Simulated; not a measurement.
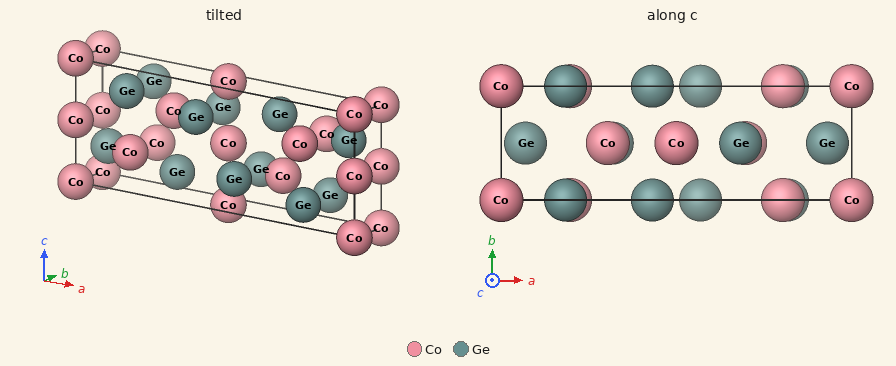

The structure above is drawn in spheres-only style and viewed slightly off an axis and along the c axis. The edges of the conventional unit cell are marked. Cell: a = 11.72 Å, b = 3.76 Å, c = 4.93 Å, α = 90.00°, β = 99.29°, γ = 90.00°.

Origin of the cell: a structure listed in the Materials Project. Earlier steps of the study may have refined or changed the cell and positions. The program was used for an electronic-structure calculation on it.

Caption:

Answer. The material is CoGe. Space group C2/m (No. 12), lattice base-centred monoclinic. The cell comprises 8 formula units: 8 Co, 8 Ge.

Run with an electronic-structure code, DFT PBE, scalar-relativistic, plane waves, PAW and these settings: a cutoff energy of 420 eV, k-points about 0.18 Å⁻¹ apart, Gaussian smearing of 0.1 eV, no spin polarisation (a spin-restricted run, not always the ground state).

Is the electronic structure metallic or gapped?

Answer. A metal: bands cross the Fermi level.

What charge does Bader's analysis assign to each element?

Answer. Co -0.18 to -0.15 e; Ge +0.14 to +0.19 e.

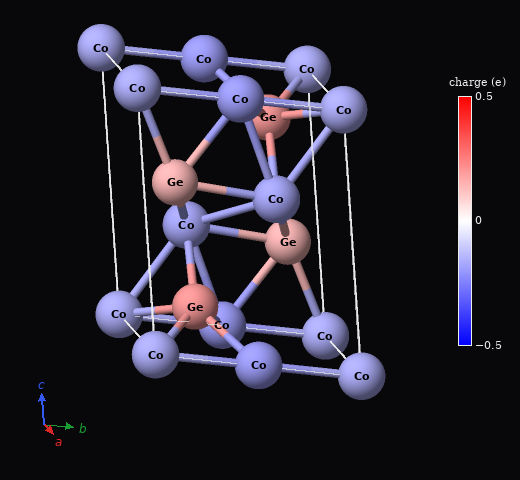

The atoms coloured by those charges. The run's cell of 8 atoms is drawn in a reduced setting, so axes and origin can differ from the first picture.

Is the structure relaxed at this level of theory?

Answer. Yes. All forces vanish to within 0.01 eV/Å. The pressure is 0.0 GPa, close to zero.

Cost: a run of the PBE single point behind this (8 atoms in its input) took 6 min of wall time on 2 threads of Arm Neoverse V1, with a peak memory of 3.2 GiB. Launch command: `dft run input.yaml --threads 2 --pin off --max-ram 5120MiB --backend cpu --events-out ev --progress --plain --runs-dir out`. The host was shared, and the program was a development build.
